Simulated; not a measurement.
HgS (2 atoms in the cell, total charge +0.5), run with an electronic-structure code.

```
crystal:
  lattice:
    - [4.2366241474, 0.0, 0.0]
    - [-2.1183120737, 3.6690241379, 0.0]
    - [2.1183120737, -1.223008046, 3.459189131]
  atoms:
    - { symbol: Hg, position: [0.0, 0.0, 0.0] }
    - { symbol: S, position: [0.75, 0.25, 0.75] }
basis:
  ecutwfc: 420
kpoints:
  mp_grid: { grid: [9, 9, 10] }
hamiltonian:
  xc: pbe
scf:
  occupations: { method: gaussian, width: 0.1 }
  max_iter: 100
output:
  forces: true
  eigenvalues: true
  stress: true
total_charge: 0.5
```

Command:
```bash
dft run input.yaml --threads 2 --pin off --max-ram 5632MiB --backend cpu --events-out ev --progress --plain --runs-dir out
```

Question: How does the iteration go?

Answer: Converged, in 7 iterations. The residual falls at every step. The input holds a fault (a charge that the system can't hold). The SCF closed all the same, which doesn't make the results meaningful for the real system.

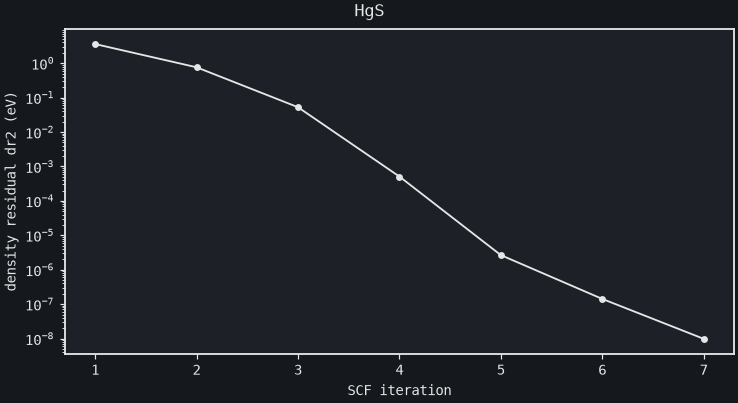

SCF iterations of a calculation: density residual dr2. The starting density is a sum of atomic densities corrected by a trained network.

Timing: the run behind this (2 atoms in its input) took 9.9 s of wall time on 2 threads of Arm Neoverse V1, with a peak memory of 0.49 GiB. The host was shared, so the time is rough. The program was a development build.
